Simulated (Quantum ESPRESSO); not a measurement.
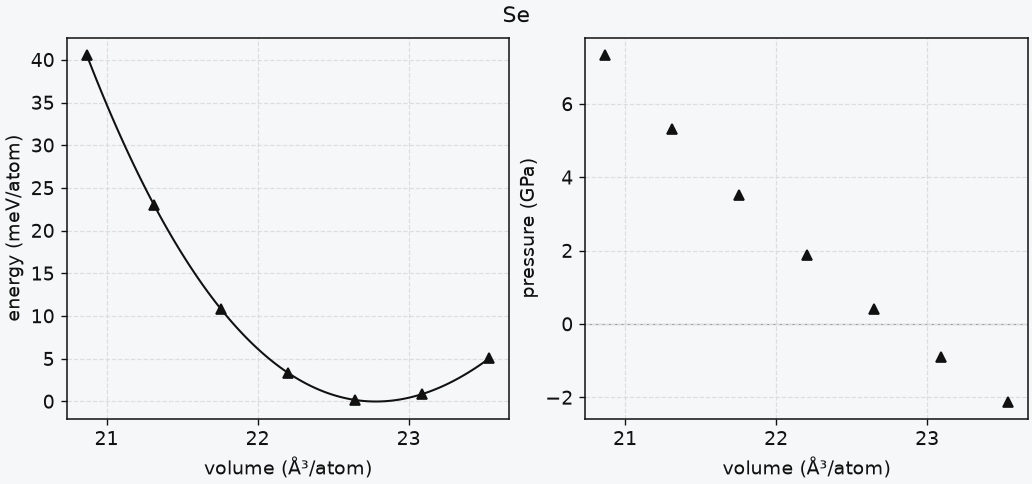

Figure. Energy and pressure against volume for Se, space group Pm-3m (No. 221).

A third-order Birch–Murnaghan fit gives V0 = 22.78 Å³/atom, B0 = 69.3 GPa and B′ = 4.3. The energy is 40.54 meV/atom at volume 20.87 Å³/atom and 5.05 meV/atom at 23.53 Å³/atom; the lowest computed point is at volume 22.65 Å³/atom (0.18 meV/atom), and no other minimum shows. The pressure falls from 7.33 GPa at volume 20.87 Å³/atom to −2.11 GPa at 23.53 Å³/atom, and changes sign near 22.78 Å³/atom.

How it was computed, with Quantum ESPRESSO 7.5: plane-wave DFT, no spin polarisation; energies at scaled volumes of the given cell, shape and fractions fixed, counted from the fit's minimum, third-order Birch-Murnaghan fit. Level: PBE.

- k mesh: 9×9×9
- occupations: Fermi–Dirac
- smearing width: 0.05 eV
- potentials: SSSP 1.3 efficiency PBE
- wave cutoff: 748.3 eV
- density cutoff: 5987 eV

Cell as given: a = 2.811 Å, b = 2.811 Å, c = 2.811 Å, α = 90.00°, β = 90.00°, γ = 90.00°; 1 atom.

Run time: the PBE equation of state behind this took 28 s (wall time) on one thread of Intel Xeon Platinum 8488C (Sapphire Rapids). Launch command: `OMP_NUM_THREADS=1 pw.x -in pw.in > pw.out`. The host was shared with other jobs, which can slow a run.
